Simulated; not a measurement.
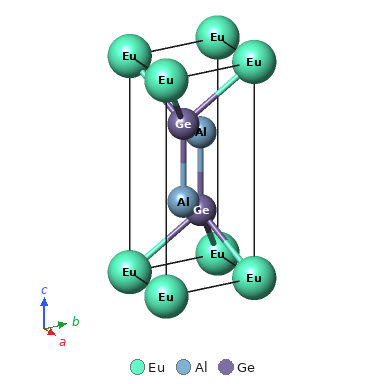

System: EuAl₂Ge₂, space group P-3m1 (No. 164). The picture shows the cell.

The given structure:
```
CELL_PARAMETERS angstrom
4.25372 0.00000 0.00000
-2.12686 3.68383 0.00000
0.00000 0.00000 7.32774
ATOMIC_POSITIONS crystal
Eu 0.00000 0.00000 0.00000
Al 0.33333 0.66667 0.62761
Al 0.66667 0.33333 0.37239
Ge 0.33333 0.66667 0.26726
Ge 0.66667 0.33333 0.73274
```

Calculation: plane-wave density functional theory, PAW datasets, Gaussian smearing 0.05 eV: magnetic starts at the geometry given; energies counted from the first row's state on a like mesh; signs (u up, d down) over the magnetic atoms in order. Level: PBE+U, collinear spin. Hubbard U_eff: Eu 6 eV.

- PAW set: soft_2
- wave cutoff: 420 eV
- k mesh of first row: 8×8×4

Key: 1 = ferromagnetic (signs u); 2 = no spin polarisation; 3 = small parallel starting moments (signs u).

What does the calculation give for the energy relative to the first start of each magnetic start?

Among these starts the lowest are no. 1 and no. 3, which are equal within what the calculation resolves; no. 2 is 1685 meV/atom higher.

| magnetic start | energy relative to the first start (meV/atom) | largest moment (μB) | pressure (GPa) |
| --- | --- | --- | --- |
| no. 1 | 0 | 6.899 | 0.00 |
| no. 2 | 1685 | 0.000 | −2.93 |
| no. 3 | 0 | 6.899 | 0.00 |

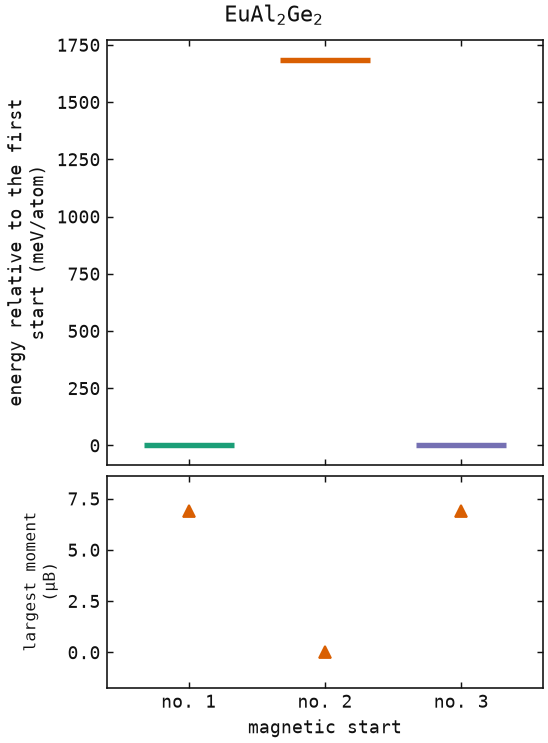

Wall times with 5 atoms in the input, where recorded: PBE+U single point (2 runs), 4.3 to 7.1 s each; PBE+U fixed-volume relaxation, 10 s. They ran on 4 threads of Intel Xeon Platinum 8488C (Sapphire Rapids). Launch command: `dft run input.yaml --threads 4 --pin off --max-ram 7168MiB --backend cpu --events-out ev --progress --plain --runs-dir out`. This isn't a like-for-like benchmark. The hosts were shared, and the program was a development build.
